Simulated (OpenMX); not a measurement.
**HfS$_{2}$: 7 runs along one coordinate**

System: HfS$_{2}$ (3 atoms in the cell).
Method: Kohn-Sham DFT of a periodic cell, LDA, OpenMX 2013 LDA set, no spin polarisation (OpenMX 3.8.5).

The 7 runs differ only in the geometry, by an even scaling of the cell at fixed fractional positions. The structure derives from a Materials Project entry.

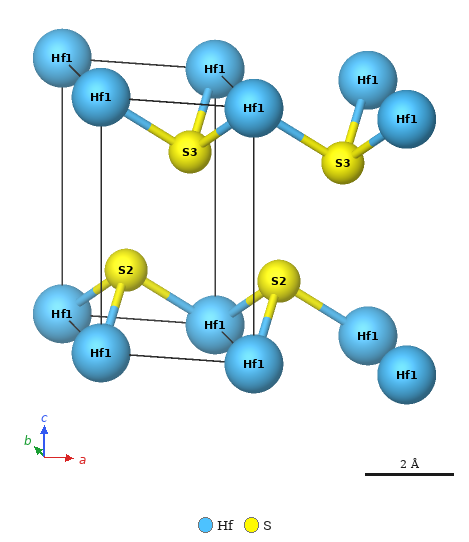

Figure 1. The structure of run 4 (ball-and-stick view of the cell of the calculation, repeated 2 × 1 × 1, seen slightly off an axis; atoms are numbered from 1 in the order of the input).

### Input of run 4
```
System.CurrrentDirectory             ./
System.Name                          HfS2
DATA.PATH                            ./DFT_DATA13
level.of.stdout                      1
level.of.fileout                     0
Species.Number                       2
<Definition.of.Atomic.Species
  Hf  Hf7.0-s3p2d2f1         Hf_CA13
  S   S7.0-s2p2d1f1          S_CA13
Definition.of.Atomic.Species>

Atoms.Number                         3
Atoms.SpeciesAndCoordinates.Unit     FRAC
<Atoms.SpeciesAndCoordinates
    1  Hf    0.0000000000    0.0000000000    0.0000000000   6.000  6.000
    2  S     0.3333333333    0.6666666667    0.2360479500   3.000  3.000
    3  S     0.6666666667    0.3333333333    0.7639520500   3.000  3.000
Atoms.SpeciesAndCoordinates>

Atoms.UnitVectors.Unit               Ang
<Atoms.UnitVectors
     3.6396641800    0.0000000000    0.0000000000
    -1.8198320900    3.1520416411    0.0000000000
     0.0000000000    0.0000000000    6.0555624700
Atoms.UnitVectors>

scf.XcType                           LDA
scf.SpinPolarization                 off
scf.ElectronicTemperature            580.226
scf.energycutoff                     400.0
scf.maxIter                          100
scf.EigenvalueSolver                 band
scf.Kgrid                            9 9 5
scf.Mixing.Type                      rmm-diisk
scf.Init.Mixing.Weight               0.05
scf.Min.Mixing.Weight                0.001
scf.Max.Mixing.Weight                0.3
scf.Mixing.History                   25
scf.Mixing.StartPulay                8
scf.criterion                        1.0e-8
scf.stress.tensor                    on
MD.Type                              nomd
Band.dispersion                      on
Band.Nkpath                          9
<Band.kpath
   17   0.000000  0.000000  0.000000    0.500000  0.000000  0.000000  G M
   10   0.500000  0.000000  0.000000    0.333333  0.333333  0.000000  M K
   20   0.333333  0.333333  0.000000    0.000000  0.000000  0.000000  K G
    9   0.000000  0.000000  0.000000    0.000000  0.000000  0.500000  G A
   17   0.000000  0.000000  0.500000    0.500000  0.000000  0.500000  A L
   10   0.500000  0.000000  0.500000    0.333333  0.333333  0.500000  L H
   20   0.333333  0.333333  0.500000    0.000000  0.000000  0.500000  H A
    9   0.500000  0.000000  0.500000    0.500000  0.000000  0.000000  L M
    9   0.333333  0.333333  0.000000    0.333333  0.333333  0.500000  K H
Band.kpath>
```

Command:
```bash
openmx HfS2.dat -nt 1 > HfS2.std
```

Lattice vectors (Å) and fractional positions of run 4:
```
   3.639664    0.000000    0.000000
  -1.819832    3.152042    0.000000
   0.000000    0.000000    6.055562
Hf  0.000000  0.000000  0.000000
S   0.333333  0.666667  0.236048
S   0.666667  0.333333  0.763952
```

Run 6 has the same physical settings and fractional positions; its lattice vectors (Å) are:
```
   3.687560    0.000000    0.000000
  -1.843780    3.193521    0.000000
   0.000000    0.000000    6.135250
```

### Results, with one run withheld

```csv
run,volume per atom (Å³),"free energy per atom, from the lowest run given (meV)",gap on the mesh (eV)
1,21.768,4.08,1.00
2,22.231,0.00,1.02
3,22.694,2.25,1.04
4,23.157,10.18,1.06
5,23.620,23.29,1.07
6,24.084,?,?
7,24.547,62.81,1.09
```

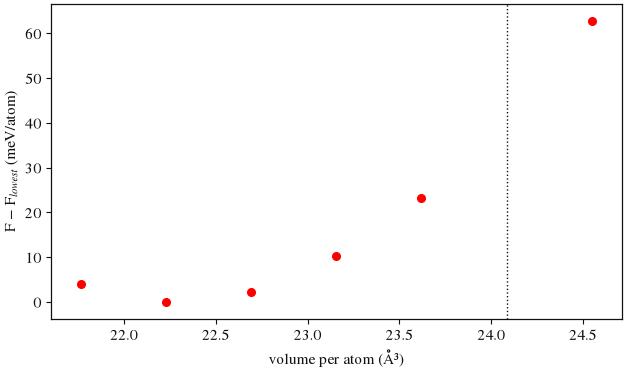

Figure 2. Free energy per atom of the runs given; the dotted line marks run 6.

What should run 6 give?

A cubic polynomial in V^(−2/3) (the Birch–Murnaghan form), fitted to the 6 runs given, misses them by at most 0.02 meV per atom. With x = V^(−2/3) − 0.12374 Å⁻², it reads F = 6.4124 − 5136.2 x + 1.0173e+06 x² + 7.3008e+05 x³ (meV per atom). At run 6 it gives 40.99 meV per atom, and the run itself gives 40.94. The fit has its minimum at 22.290 Å³ per atom, where V d²F/dV² gives 104 GPa. Cell shape and fractional positions are held, so this is the stiffness under even scaling; the relaxed bulk modulus wasn't computed and can be far lower in a crystal of layers, chains or molecules like this one. The gap on the mesh goes, without turning, from 1.00 eV in run 1 to 1.09 eV in run 7; run 6 has 1.08 eV. These are gaps of this functional on this mesh, which can miss the band edges; they aren't the measured gap.

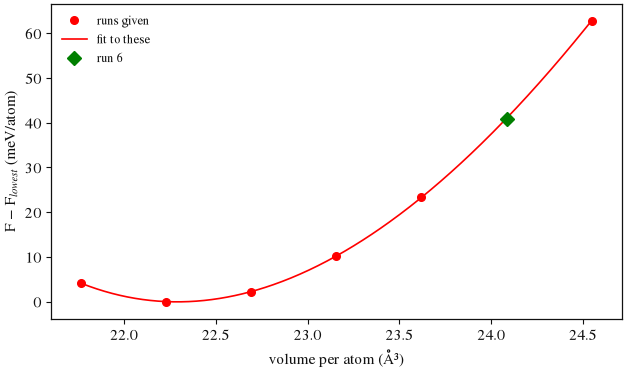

Figure 3. The fit and the withheld run.

### Some lines of the output (run 6)
```
[...]
  Cell_Volume =    487.570696458270 (Bohr^3)
        Total energy (Hartree) at MD = 1
   kloop=0
   kloop=1
   kloop=202
```

Notes: Spin–orbit coupling is left out, which matters for Hf. With a small basis of atomic orbitals these values can differ much from converged plane-wave results.

Wall time of the runs with 3 atoms in the input: LDA single point (6 runs), 3.7 to 4.4 min each; LDA band structure, 4.6 min. They ran on one thread of AMD EPYC 7571. Each time covers all that its run computed. The hosts were shared with other jobs, which can slow a run.
